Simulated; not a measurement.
Take the following structure.

Space group Fm-3m (No. 225). a = 4.060 Å, b = 4.060 Å, c = 4.060 Å, α = 90.00°, β = 90.00°, γ = 90.00°
```tsv
atom	site	symmetry	x	y	z
Ti	4a	m-3m	0.0000	0.0000	0.0000
```

Q: Summarise the structure in words.

A: The element is titanium. The lattice is face-centred cubic and the space group Fm-3m (No. 225). Among the common structure types it is face-centred cubic (Cu type). The cell holds four atoms. The coordination shell of Ti holds twelve Ti in a cuboctahedral arrangement at 2.87 Å. The bonds build a three-dimensional framework.

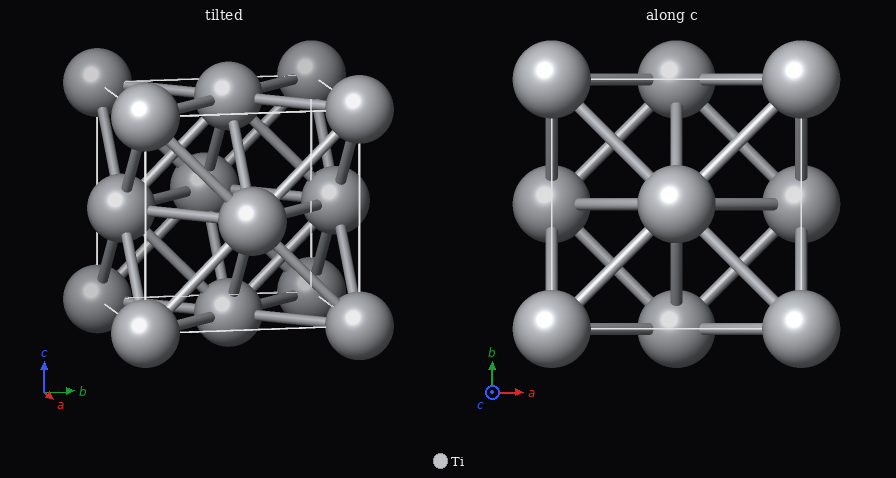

The crystal in a ball-and-stick representation, seen slightly off an axis and along the c axis. The edges of the conventional unit cell are marked.

The initial geometry was a structure as deposited in the Crystallography Open Database. Earlier steps of the study, as a rule a relaxation of our own, may have changed the cell and positions, so they can lie some per cent off the listed ones. The program was used for an electronic-structure calculation on it.

At this level of theory the run's own cell isn't at rest (compressed, at 4 GPa), so its distances can differ from those at equilibrium, the more so the softer the solid.

Time and hardware: the r2SCAN single point behind this (2 atoms in its input) needed 26 s on 2 threads of Intel Xeon 6975P-C (Granite Rapids), with a peak memory of 1.3 GiB. Launch command: `dft run input.yaml --threads 2 --pin off --max-ram 5120MiB --backend cpu --events-out ev --progress --plain --runs-dir out`. The host was shared, so the time is rough. The program was a development build.
